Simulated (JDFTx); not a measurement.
## BaS: geometry relaxation (part 1 of 2)

The run: geometry relaxation of BaS (Fm-3m, 2 atoms in the cell). Method and program: Kohn-Sham DFT of a periodic cell, PBE, PseudoDojo-SR-PBE-0.5-standard, no spin polarisation (JDFTx 1.7.0 (patched build)).

The structure derives from an entry of the Crystallography Open Database.

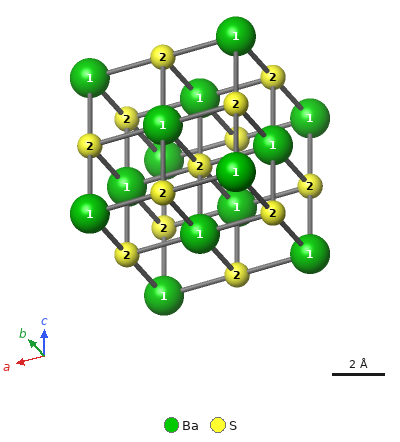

Figure 1. The starting structure (ball-and-stick view of the cell 4 times as large as that of the calculation, set on its symmetry axes, seen at an oblique angle; atoms are numbered from 1 in the order of the input). Near neighbours in the crystal (not all of them lie inside the picture): Ba has 6 S at 3.19 Å; S has 6 Ba at 3.19 Å.

## The input
```
lattice \
    0.0000000000     3.1937500000     3.1937500000 \
    3.1937500000     0.0000000000     3.1937500000 \
    3.1937500000     3.1937500000     0.0000000000
latt-scale 1.889726124626 1.889726124626 1.889726124626
coords-type Lattice
ion Ba     0.0000000000     0.0000000000     0.0000000000 1
ion S      0.5000000000     0.5000000000     0.5000000000 1

ion-species pseudo/Ba.upf
ion-species pseudo/S.upf
elec-cutoff 26 208
elec-ex-corr gga-PBE
kpoint-folding 7 7 7
elec-smearing Fermi 0.0018374661
elec-n-bands 14
electronic-SCF nIterations 100 energyDiffThreshold 1e-09
electronic-minimize nIterations 30 energyDiffThreshold 1e-7
forces-output-coords Cartesian
lattice-minimize nIterations 40 energyDiffThreshold 1e-6

dump-name run.$VAR
dump End Ecomponents EigStats BandEigs Kpoints Forces Stress ElecDensity Dtot KEdensity
```

Run on 1 thread of Arm Neoverse V2, 24 GiB of memory available, shared host.

Command:
```bash
jdftx -c 1 -i BaS.in -o BaS.out
```

## Output
```
*************** JDFTx 1.7.0 (patched build) ***************

Input parsed successfully to the following command list (including defaults):
[... the input with its defaults ...]

---------- Setting up symmetries ----------

Found 48 point-group symmetries of the bravais lattice
Found 48 space-group symmetries with basis
Applied RMS atom displacement 0 bohrs to make symmetries exact.

---------- Initializing the Grid ----------
R =
[            0      6.03531      6.03531  ]
[      6.03531            0      6.03531  ]
[      6.03531      6.03531            0  ]
unit cell volume = 439.673
G =
[  -0.520535   0.520535   0.520535  ]
[   0.520535  -0.520535   0.520535  ]
[   0.520535   0.520535  -0.520535  ]
Minimum fftbox size, Smin = [  56  56  56  ]
Chosen fftbox size, S = [  56  56  56  ]

---------- Initializing tighter grid for wavefunction operations ----------
R =
[            0      6.03531      6.03531  ]
[      6.03531            0      6.03531  ]
[      6.03531      6.03531            0  ]
unit cell volume = 439.673
G =
[  -0.520535   0.520535   0.520535  ]
[   0.520535  -0.520535   0.520535  ]
[   0.520535   0.520535  -0.520535  ]
Minimum fftbox size, Smin = [  40  40  40  ]
Chosen fftbox size, S = [  40  40  40  ]

---------- Exchange Correlation functional ----------
Initalized PBE GGA exchange.
Initalized PBE GGA correlation.

---------- Setting up pseudopotentials ----------
Width of ionic core gaussian charges (only for fluid interactions / plotting) set to 0

Reading pseudopotential file 'pseudo/Ba.upf':
  'Ba' pseudopotential, 'PBE' functional
  Generated using ONCVPSP code by D. R. Hamann
  10 valence electrons, 3 orbitals, 8 projectors, 1001 radial grid points, with lMax = 3
    5S    l: 0   occupation:  2.0   eigenvalue: -1.237518
    5P    l: 1   occupation:  6.0   eigenvalue: -0.688554
    6S    l: 0   occupation:  2.0   eigenvalue: -0.118700
  Core radius for overlap checks: 2.05 bohrs.

Reading pseudopotential file 'pseudo/S.upf':
  'S' pseudopotential, 'PBE' functional
  Generated using ONCVPSP code by D. R. Hamann
  6 valence electrons, 2 orbitals, 6 projectors, 1001 radial grid points, with lMax = 2
    3S    l: 0   occupation:  2.0   eigenvalue: -0.634163
    3P    l: 1   occupation:  4.0   eigenvalue: -0.257567
  Core radius for overlap checks: 1.43 bohrs.

Initialized 2 species with 2 total atoms.

Folded 1 k-points by 7x7x7 to 343 k-points.

---------- Setting up k-points, bands, fillings ----------
Reduced to 20 k-points under symmetry.
Computing the number of bands and number of electrons
Calculating initial fillings.
nElectrons:  16.000000   nBands: 14   nStates: 20

----- Setting up reduced wavefunction bases (one per k-point) -----
average nbasis = 2785.216 , ideal nbasis = 2784.091

---------- Setting up ewald sum ----------
Optimum gaussian width for ewald sums = 2.741135 bohr.
Real space sum over 1331 unit cells with max indices [  5  5  5  ]
Reciprocal space sum over 2197 terms with max indices [  6  6  6  ]

---------- Allocating electronic variables ----------
Initializing wave functions:  linear combination of atomic orbitals
Note: number of bands (14) exceeds available atomic orbitals (9)
Ba pseudo-atom occupations:   s ( 2 2 )  p ( 6 )
S pseudo-atom occupations:   s ( 2 )  p ( 4 )
	FillingsUpdate:  mu: +0.381130116  nElectrons: 16.000000
LCAOMinimize: Iter:   0  F: -35.9404264050124169  |grad|_K:  6.058e-03  alpha:  1.000e+00
	FillingsUpdate:  mu: +0.334078978  nElectrons: 16.000000
LCAOMinimize: Iter:   1  F: -35.9903089855133800  |grad|_K:  4.140e-04  alpha:  5.682e-01  linmin: -3.995e-01  cgtest:  8.352e-01
LCAOMinimize: Encountered beta<0, resetting CG.
[... 4 lines of inner loops ...]
LCAOMinimize: Encountered beta<0, resetting CG.
	FillingsUpdate:  mu: +0.331020337  nElectrons: 16.000000
LCAOMinimize: Iter:   4  F: -35.9905013799641154  |grad|_K:  2.731e-07  alpha:  5.677e-01  linmin:  2.028e-04  cgtest: -4.287e-04
LCAOMinimize: Converged (|Delta F|<1.000000e-06 for 2 iters).

--------- Lattice Minimization ---------

-------- Electronic minimization -----------
Will mix electronic density at each iteration.
	FillingsUpdate:  mu: +0.331020337  nElectrons: 16.000000
	FillingsUpdate:  mu: +0.281776851  nElectrons: 16.000000
SCF: Cycle:  0   F: -36.014460730998721   dF: -2.396e-02   |Residual|: 1.783e-01   |deigs|: 1.803e-01
	FillingsUpdate:  mu: +0.258926587  nElectrons: 16.000000
SCF: Cycle:  1   F: -36.101170881718922   dF: -8.671e-02   |Residual|: 2.824e-02   |deigs|: 2.709e-02
	FillingsUpdate:  mu: +0.255466163  nElectrons: 16.000000
SCF: Cycle:  2   F: -36.103987422840589   dF: -2.817e-03   |Residual|: 1.089e-02   |deigs|: 4.844e-03
	FillingsUpdate:  mu: +0.256202762  nElectrons: 16.000000
SCF: Cycle:  3   F: -36.104257960663290   dF: -2.705e-04   |Residual|: 1.841e-03   |deigs|: 1.782e-03
	FillingsUpdate:  mu: +0.256243104  nElectrons: 16.000000
SCF: Cycle:  4   F: -36.104402192698778   dF: -1.442e-04   |Residual|: 1.369e-03   |deigs|: 3.885e-04
	FillingsUpdate:  mu: +0.256432514  nElectrons: 16.000000
SCF: Cycle:  5   F: -36.104491978642699   dF: -8.979e-05   |Residual|: 5.170e-04   |deigs|: 2.728e-04
	FillingsUpdate:  mu: +0.256492550  nElectrons: 16.000000
SCF: Cycle:  6   F: -36.104545777887367   dF: -5.380e-05   |Residual|: 2.119e-04   |deigs|: 2.038e-04
	FillingsUpdate:  mu: +0.256525021  nElectrons: 16.000000
SCF: Cycle:  7   F: -36.104578907856080   dF: -3.313e-05   |Residual|: 1.481e-04   |deigs|: 1.777e-04
	FillingsUpdate:  mu: +0.256508231  nElectrons: 16.000000
SCF: Cycle:  8   F: -36.104599550940229   dF: -2.064e-05   |Residual|: 1.640e-04   |deigs|: 1.704e-04
	FillingsUpdate:  mu: +0.256504293  nElectrons: 16.000000
SCF: Cycle:  9   F: -36.104611923342262   dF: -1.237e-05   |Residual|: 3.118e-04   |deigs|: 1.281e-04
	FillingsUpdate:  mu: +0.256513790  nElectrons: 16.000000
SCF: Cycle: 10   F: -36.104619361506828   dF: -7.438e-06   |Residual|: 3.535e-04   |deigs|: 1.033e-04
	FillingsUpdate:  mu: +0.256508677  nElectrons: 16.000000
SCF: Cycle: 11   F: -36.104624306997337   dF: -4.945e-06   |Residual|: 3.157e-04   |deigs|: 9.690e-05
	FillingsUpdate:  mu: +0.256505254  nElectrons: 16.000000
SCF: Cycle: 12   F: -36.104627871201210   dF: -3.564e-06   |Residual|: 3.377e-04   |deigs|: 9.849e-05
	FillingsUpdate:  mu: +0.256507769  nElectrons: 16.000000
SCF: Cycle: 13   F: -36.104630479330957   dF: -2.608e-06   |Residual|: 4.051e-04   |deigs|: 1.175e-04
	FillingsUpdate:  mu: +0.256507350  nElectrons: 16.000000
SCF: Cycle: 14   F: -36.104632100184517   dF: -1.621e-06   |Residual|: 4.503e-04   |deigs|: 8.900e-05
	FillingsUpdate:  mu: +0.256503452  nElectrons: 16.000000
SCF: Cycle: 15   F: -36.104633584312808   dF: -1.484e-06   |Residual|: 4.441e-04   |deigs|: 1.052e-04
	FillingsUpdate:  mu: +0.256496207  nElectrons: 16.000000
SCF: Cycle: 16   F: -36.104634321167474   dF: -7.369e-07   |Residual|: 3.960e-04   |deigs|: 5.242e-05
	FillingsUpdate:  mu: +0.256492670  nElectrons: 16.000000
SCF: Cycle: 17   F: -36.104635125177474   dF: -8.040e-07   |Residual|: 4.332e-04   |deigs|: 9.604e-05
	FillingsUpdate:  mu: +0.256497170  nElectrons: 16.000000
SCF: Cycle: 18   F: -36.104635379578774   dF: -2.544e-07   |Residual|: 4.915e-04   |deigs|: 4.925e-05
	FillingsUpdate:  mu: +0.256487933  nElectrons: 16.000000
SCF: Cycle: 19   F: -36.104636009508006   dF: -6.299e-07   |Residual|: 3.156e-04   |deigs|: 9.050e-05
	FillingsUpdate:  mu: +0.256486094  nElectrons: 16.000000
SCF: Cycle: 20   F: -36.104636173837939   dF: -1.643e-07   |Residual|: 2.874e-04   |deigs|: 3.644e-05
	FillingsUpdate:  mu: +0.256485664  nElectrons: 16.000000
SCF: Cycle: 21   F: -36.104636384712748   dF: -2.109e-07   |Residual|: 2.923e-04   |deigs|: 6.375e-05
	FillingsUpdate:  mu: +0.256494820  nElectrons: 16.000000
SCF: Cycle: 22   F: -36.104636310187338   dF: +7.453e-08   |Residual|: 4.446e-04   |deigs|: 5.494e-05
	FillingsUpdate:  mu: +0.256494417  nElectrons: 16.000000
SCF: Cycle: 23   F: -36.104636398567820   dF: -8.838e-08   |Residual|: 4.596e-04   |deigs|: 5.470e-05
	FillingsUpdate:  mu: +0.256486232  nElectrons: 16.000000
SCF: Cycle: 24   F: -36.104636730517257   dF: -3.319e-07   |Residual|: 1.599e-04   |deigs|: 6.577e-05
	FillingsUpdate:  mu: +0.256481980  nElectrons: 16.000000
SCF: Cycle: 25   F: -36.104636768032435   dF: -3.752e-08   |Residual|: 1.405e-04   |deigs|: 1.991e-05
	FillingsUpdate:  mu: +0.256477898  nElectrons: 16.000000
SCF: Cycle: 26   F: -36.104636821189501   dF: -5.316e-08   |Residual|: 8.905e-05   |deigs|: 3.622e-05
	FillingsUpdate:  mu: +0.256471374  nElectrons: 16.000000
SCF: Cycle: 27   F: -36.104636843765817   dF: -2.258e-08   |Residual|: 7.284e-05   |deigs|: 3.419e-05
	FillingsUpdate:  mu: +0.256471092  nElectrons: 16.000000
SCF: Cycle: 28   F: -36.104636859769911   dF: -1.600e-08   |Residual|: 6.610e-05   |deigs|: 2.954e-05
	FillingsUpdate:  mu: +0.256471094  nElectrons: 16.000000
SCF: Cycle: 29   F: -36.104636869703484   dF: -9.934e-09   |Residual|: 6.394e-05   |deigs|: 2.952e-05
	FillingsUpdate:  mu: +0.256471238  nElectrons: 16.000000
SCF: Cycle: 30   F: -36.104636878639418   dF: -8.936e-09   |Residual|: 6.365e-05   |deigs|: 2.233e-05
	FillingsUpdate:  mu: +0.256471489  nElectrons: 16.000000
SCF: Cycle: 31   F: -36.104636884560811   dF: -5.921e-09   |Residual|: 5.700e-05   |deigs|: 1.535e-05
	FillingsUpdate:  mu: +0.256471620  nElectrons: 16.000000
SCF: Cycle: 32   F: -36.104636890222764   dF: -5.662e-09   |Residual|: 5.145e-05   |deigs|: 2.186e-05
	FillingsUpdate:  mu: +0.256471620  nElectrons: 16.000000
SCF: Cycle: 33   F: -36.104636895716276   dF: -5.494e-09   |Residual|: 2.072e-05   |deigs|: 1.569e-05
	FillingsUpdate:  mu: +0.256471688  nElectrons: 16.000000
SCF: Cycle: 34   F: -36.104636897013158   dF: -1.297e-09   |Residual|: 2.271e-05   |deigs|: 1.038e-05
	FillingsUpdate:  mu: +0.256471713  nElectrons: 16.000000
SCF: Cycle: 35   F: -36.104636899463713   dF: -2.451e-09   |Residual|: 1.770e-05   |deigs|: 1.875e-05
	FillingsUpdate:  mu: +0.256472417  nElectrons: 16.000000
SCF: Cycle: 36   F: -36.104636900613301   dF: -1.150e-09   |Residual|: 1.478e-05   |deigs|: 9.475e-06
	FillingsUpdate:  mu: +0.256473519  nElectrons: 16.000000
SCF: Cycle: 37   F: -36.104636901792645   dF: -1.179e-09   |Residual|: 1.961e-05   |deigs|: 1.699e-05
	FillingsUpdate:  mu: +0.256471605  nElectrons: 16.000000
SCF: Cycle: 38   F: -36.104636900293805   dF: +1.499e-09   |Residual|: 4.555e-05   |deigs|: 1.639e-05
	FillingsUpdate:  mu: +0.256471398  nElectrons: 16.000000
SCF: Cycle: 39   F: -36.104636902617194   dF: -2.323e-09   |Residual|: 1.547e-05   |deigs|: 9.882e-06
	FillingsUpdate:  mu: +0.256472075  nElectrons: 16.000000
SCF: Cycle: 40   F: -36.104636903248178   dF: -6.310e-10   |Residual|: 2.693e-06   |deigs|: 8.712e-06
	FillingsUpdate:  mu: +0.256472670  nElectrons: 16.000000
SCF: Cycle: 41   F: -36.104636903558408   dF: -3.102e-10   |Residual|: 8.156e-07   |deigs|: 7.446e-06
SCF: Converged (|Delta E|<1.000000e-09 for 2 iters).

Setting wave functions to eigenvectors of Hamiltonian
# Lattice vectors:
R =
[            0      6.03531      6.03531  ]
[      6.03531            0      6.03531  ]
[      6.03531      6.03531            0  ]
unit cell volume = 439.673

# Strain tensor in Cartesian coordinates:
[            0            0            0  ]
[            0            0            0  ]
[            0            0            0  ]

# Stress tensor in Cartesian coordinates [Eh/a0^3]:
[ -2.62716e-05            0            0  ]
[            0 -2.62716e-05            0  ]
[            0            0 -2.62716e-05  ]

# Ionic positions in lattice coordinates:
ion Ba   0.000000000000000   0.000000000000000   0.000000000000000 1
ion S   0.500000000000000   0.500000000000000   0.500000000000000 1

# Forces in Cartesian coordinates:
force Ba  -0.000000000000000   0.000000000000000  -0.000000000000000 1
force S  -0.000000000000000   0.000000000000000   0.000000000000000 1

# Energy components:
   Eewald =      -31.2456541998046298
       EH =        4.6035379494030213
     Eloc =      -18.5519379019142683
      Enl =        5.3631926758991488
      Exc =       -9.7771337149257835
 Exc_core =        3.0539001017663283
       KE =       10.4494581860182745
-------------------------------------
     Etot =      -36.1046369035578962
       TS =        0.0000000000005151
-------------------------------------
        F =      -36.1046369035584078

LatticeMinimize: Iter:   0  F: -36.104636903558408  |grad|_K:  2.631e-03

#--- Lowdin population analysis ---
# oxidation-state Ba +1.601
# oxidation-state S -1.316

-------- Electronic minimization -----------
Will mix electronic density at each iteration.
	FillingsUpdate:  mu: +0.256472670  nElectrons: 16.000000
	FillingsUpdate:  mu: +0.256305171  nElectrons: 16.000000
SCF: Cycle:  0   F: -36.104643614411707   dF: -9.044e-08   |Residual|: 1.875e-04   |deigs|: 6.759e-06
	FillingsUpdate:  mu: +0.256284414  nElectrons: 16.000000
SCF: Cycle:  1   F: -36.104643697841453   dF: -8.343e-08   |Residual|: 4.807e-05   |deigs|: 2.520e-05
	FillingsUpdate:  mu: +0.256278227  nElectrons: 16.000000
SCF: Cycle:  2   F: -36.104643705566204   dF: -7.725e-09   |Residual|: 1.418e-05   |deigs|: 1.079e-05
	FillingsUpdate:  mu: +0.256279977  nElectrons: 16.000000
SCF: Cycle:  3   F: -36.104643705946529   dF: -3.803e-10   |Residual|: 5.217e-06   |deigs|: 6.125e-06
	FillingsUpdate:  mu: +0.256279266  nElectrons: 16.000000
SCF: Cycle:  4   F: -36.104643706292435   dF: -3.459e-10   |Residual|: 2.259e-06   |deigs|: 7.934e-06
SCF: Converged (|Delta E|<1.000000e-09 for 2 iters).

Setting wave functions to eigenvectors of Hamiltonian
LatticeMinimize: 	Wolfe criterion not satisfied: alpha: 1  (E-E0)/|gdotd0|: -0.982692  gdotd/gdotd0: 0.965347 (taking cubic step)
```
